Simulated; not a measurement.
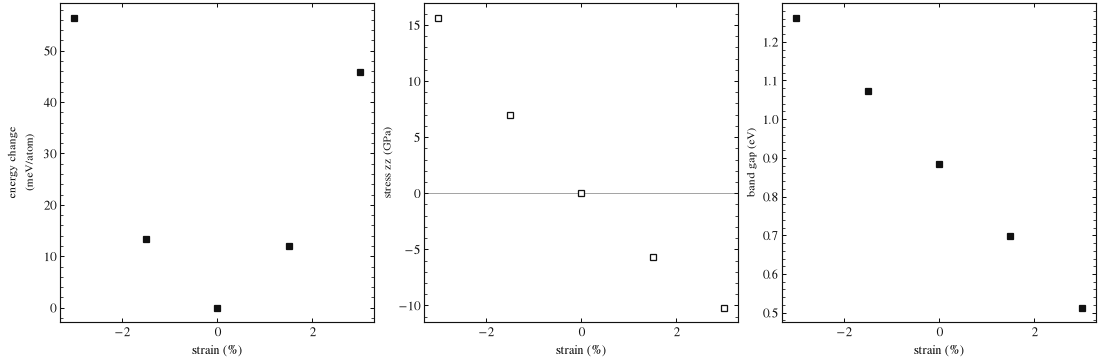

Figure. Energy change, stress zz and band gap against strain for AlIn₂N₃, space group Cmc2_1 (No. 36).

The energy rises on both sides of the starting structure, which is therefore the lowest of these points. The energy change is 56.40 meV/atom at strain −3.0 % and 45.88 meV/atom at 3.0 %; the lowest computed point is at strain 0.0 % (0.00 meV/atom). The stress zz falls from 15.64 GPa at strain −3.0 % to −10.20 GPa at 3.0 %, and changes sign near 0.0 %. The band gap stays open and runs from 1.262 eV at strain −3.0 % to 0.513 eV at 3.0 %.

Method: energy, stress and cell of a relaxed crystal along a series of strains, atoms and what the cell freedom names relaxed within the symmetry; stress is positive in compression; plane waves with PAW datasets, Γ-centred k mesh; energies extrapolated to zero smearing. Level: PBE, no spin polarisation.

- wave cutoff: 420 eV
- k mesh: 6×6×6
- occupations: Gaussian
- smearing width: 0.02 eV
- strain kind: isotropic
- cell freedom: cell held, all vectors scaled

Cell as given: a = 5.937 Å, b = 5.937 Å, c = 5.500 Å, α = 90.00°, β = 90.00°, γ = 59.84°; 12 atoms.

Limits of the calculation: a crossing between the sampled k points may be missed.

Wall-clock times with 12 atoms in the input: PBE single point, 57 s on 2 threads of AMD EPYC (Zen 3); PBE relaxation (4 runs), 90 s to 2.1 min each on 2 threads of Arm Neoverse V1. Each time covers all that its run computed. The hosts were shared with other jobs. The program was a development build.
